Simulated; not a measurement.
**TiAl$_{3}$: density, localisation and related maps**

Input

```
crystal:
  lattice:
    - [-3.8155481469, 0.0, 0.0]
    - [0.0, -3.8155481469, 0.0]
    - [0.0, 0.0, 18.6079872322]
  atoms:
    - { symbol: Ti, position: [1.0, 0.0, 0.8619276137] }
    - { symbol: Ti, position: [0.5, 0.5, 0.63208025] }
    - { symbol: Ti, position: [0.0, 0.0, 0.4022328864] }
    - { symbol: Ti, position: [0.5, 0.5, 0.1723855227] }
    - { symbol: Al, position: [0.0, 0.0, 0.1723855227] }
    - { symbol: Al, position: [0.5, 0.5, 0.8619276137] }
    - { symbol: Al, position: [0.0, 0.0, 0.63208025] }
    - { symbol: Al, position: [0.5, 0.5, 0.4022328864] }
    - { symbol: Al, position: [0.5, 0.0, 0.2873092046] }
    - { symbol: Al, position: [0.0, 0.5, 0.0574618409] }
    - { symbol: Al, position: [0.5, 0.0, 0.7470039318] }
    - { symbol: Al, position: [0.0, 0.5, 0.5171565682] }
    - { symbol: Al, position: [0.0, 0.5, 0.2873092046] }
    - { symbol: Al, position: [0.5, 0.0, 0.0574618409] }
    - { symbol: Al, position: [0.0, 0.5, 0.7470039318] }
    - { symbol: Al, position: [0.5, 0.0, 0.5171565682] }
basis:
  ecutwfc: 420
kpoints:
  mp_grid: { grid: [12, 12, 3] }
hamiltonian:
  xc: pbesol
scf:
  occupations: { method: gaussian, width: 0.15 }
output:
  forces: true
  stress: true
  eigenvalues: true
  write_density: true
  write_potential: true
  elf: true
  volumetric_format: npy
```

Command:

```sh
dft run input.yaml --threads 2 --pin off --max-ram 5120MiB --backend cpu --events-out ev --progress --plain --runs-dir out
```

Below, planes, directions and counts refer to the conventional cell (a = 3.82 Å, b = 3.82 Å, c = 18.61 Å, α = 90.00°, β = 90.00°, γ = 90.00°).

Space group P4mm; a cell that goes back to a database of computed crystals (as listed there, or changed since), not necessarily the ambient phase; not relaxed (largest force 0.9 eV/Å); computed without spin polarisation.

The calculation used DFT PBEsol, scalar-relativistic, plane waves, PAW.

The density is the valence pseudo-density of a PAW calculation; it isn't the true density close to the nuclei.

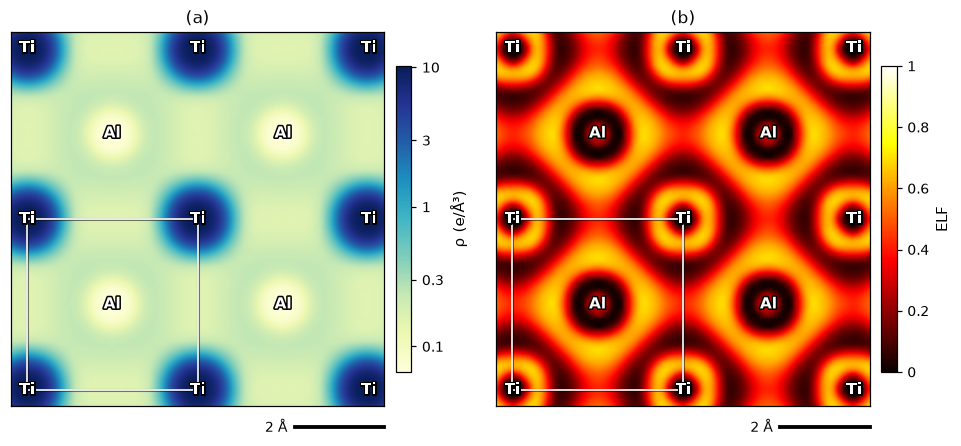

Figure 1. (a) valence charge density (pseudo); (b) ELF on the (001) plane of the conventional cell.

### Describe what can be read from this map.

The plane passes through Ti and Al nuclei. Ti–Al (2.70 Å): ρ is about 0.23 e/Å³ halfway; the ELF is about 0.35 at the midpoint. Between the atoms the lowest density in this plane is 0.15 e/Å³. The features right at Ti lie inside the PAW spheres, where the map follows smoothed inner orbitals and isn't to be read closely.

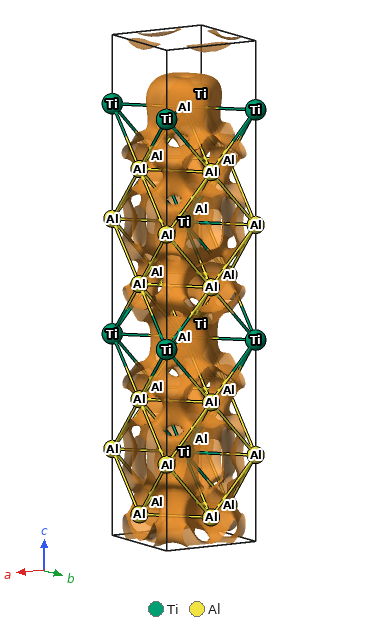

Figure 2. Isosurface of the electron localisation function at 0.6 (orange), seen at an oblique angle. Core shells and regions of very low density are left out. Sticks mark near contacts.

### Describe the localisation domains.

At this value the surface marks out sheets that run through the cell in two directions, counted in one cell of 16 atoms. Regions shared between cells count once.


 Al–Al (2.70 Å): the ELF peaks at about 0.70 between the atoms.

### Does the calculation make it a metal, or give it a gap?

It is gapless in this calculation (a metal or semimetal).

Time and hardware: the PBEsol single point behind this (16 atoms in its input) needed 19 s of wall time on 2 threads of AMD EPYC 9R45 (Zen 5), with a peak memory of 0.98 GiB. The host was shared, and the program was a development build.
